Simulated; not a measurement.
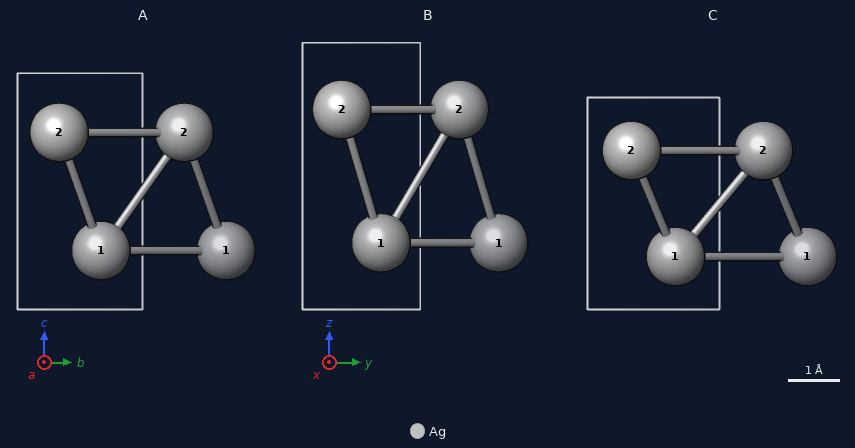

A scan of a crystal of Ag (P6_3/mmc): the ratio of the cell's length along z to its lengths across, counted as 1 for the reference, is changed at fixed volume (a c/a path), with the atoms kept at their fractional coordinates. x, y and z are the Cartesian axes of the input. A ball-and-stick model of the cell of the calculation, repeated 2 × 2 × 1 with one cell outlined, seen along the a axis.

The calculation used an electronic-structure code, DFT PBEsol, scalar-relativistic, plane waves, PAW. Settings: plane-wave cutoff 420 eV; k-point mesh 24 × 24 × 14; occupations gaussian; smearing width 0.15 eV; no spin polarisation. Energies (free energies at the smearing named) are counted from the relaxed crystal.

### Rank the frames from lowest to highest energy.

Lowest first: A (the relative ratio 1.00, 0.0 meV/atom), C (the relative ratio 0.85, 92.7 meV/atom), B (the relative ratio 1.20, 136.9 meV/atom). Over the whole scan: the lowest computed point lies at the relative ratio 1.00 (0.0 meV/atom). The end points stand at 92.7 meV/atom (0.85) and 136.9 meV/atom (1.20). The distortion keeps the space group P6_3/mmc. At the relative ratio 1.20 the cell of the drawing goes a 2.867 → 2.698 Å, b 2.867 → 2.698 Å, c 4.691 → 5.297 Å.

Run times: 5 of the runs behind this (PBEsol single point; inputs of 2 atoms) took 33 to 39 s of wall time each (median 38 s), on one thread of Intel Xeon at 2.5 GHz (Skylake/Cascade Lake). Launch command: `dft run input.yaml --threads 1 --pin off --max-ram 2560MiB --backend cpu --events-out ev --progress --plain --runs-dir out`. The hosts were shared, so the times are rough. The program was a development build.
